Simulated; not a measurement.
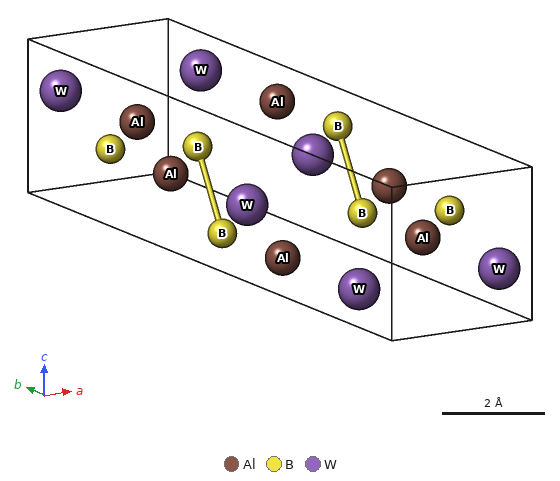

Phonons of a crystal of AlBW, at the zone centre. Style: ball-and-stick. Shown: the conventional cell (2 times the calculation's cell), from a free direction. Lengths and directions refer to the drawn axes. Only the shorter bonds are drawn.

Method: DFT PBE, scalar-relativistic, plane waves, PAW. (plane-wave cutoff 420 eV; k-point mesh 12 × 12 × 12; occupations fermi dirac; smearing width 0.15 eV; no spin polarisation)

The frequencies depend somewhat on the k-mesh and the smearing.

Question: Give the spectrum at this point.

Answer: The calculation's cell holds 6 atoms, so there are 15 optical modes, in 15 levels. The optical modes span 3B₁g + 3B₃g + 3A_g + 2B₁u + 2B₃u + 2B₂u. No level is unstable.

| level | symmetry | frequency (cm⁻¹) | activity |
| --- | --- | --- | --- |
| 1 | B₁g | 129 | Raman-active |
| 2 | B₃g | 143 | Raman-active |
| 3 | A_g | 187 | Raman-active |
| 4 | B₁u | 225 | infrared-active |
| 5 | B₃u | 230 | infrared-active |
| 6 | B₂u | 289 | infrared-active |
| 7 | B₃g | 344 | Raman-active |
| 8 | B₁g | 360 | Raman-active |
| 9 | A_g | 400 | Raman-active |
| 10 | B₁u | 424 | infrared-active |
| 11 | B₃u | 470 | infrared-active |
| 12 | B₁g | 473 | Raman-active |
| 13 | B₂u | 547 | infrared-active |
| 14 | A_g | 623 | Raman-active |
| 15 | B₃g | 725 | Raman-active |

In this calculation the crystal has no gap, so free carriers would screen its infrared response.

The modes drawn as arrows, 6 of the levels:

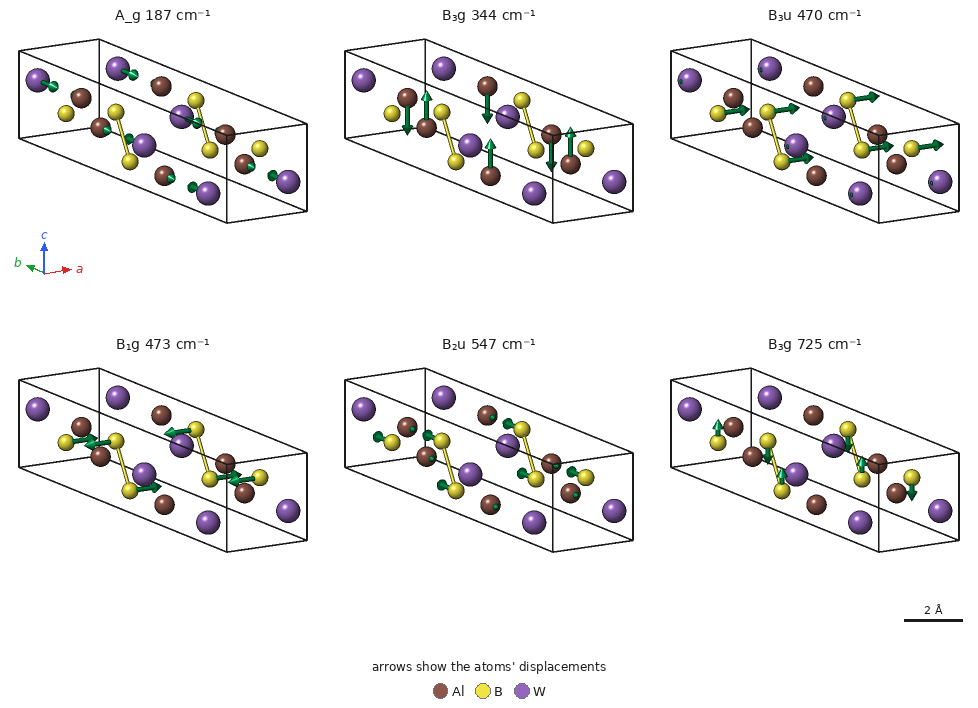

Timing: the PBE phonon run behind this needed 20 min of wall time on one thread of AMD EPYC 7R43 (Zen 3), with a peak memory of 1.8 GiB. Launch command: `dft run input.yaml --threads 1 --pin off --max-ram 2560MiB --backend cpu --events-out ev --progress --plain --runs-dir out`. The host was shared, so the time is rough. The program was a development build.
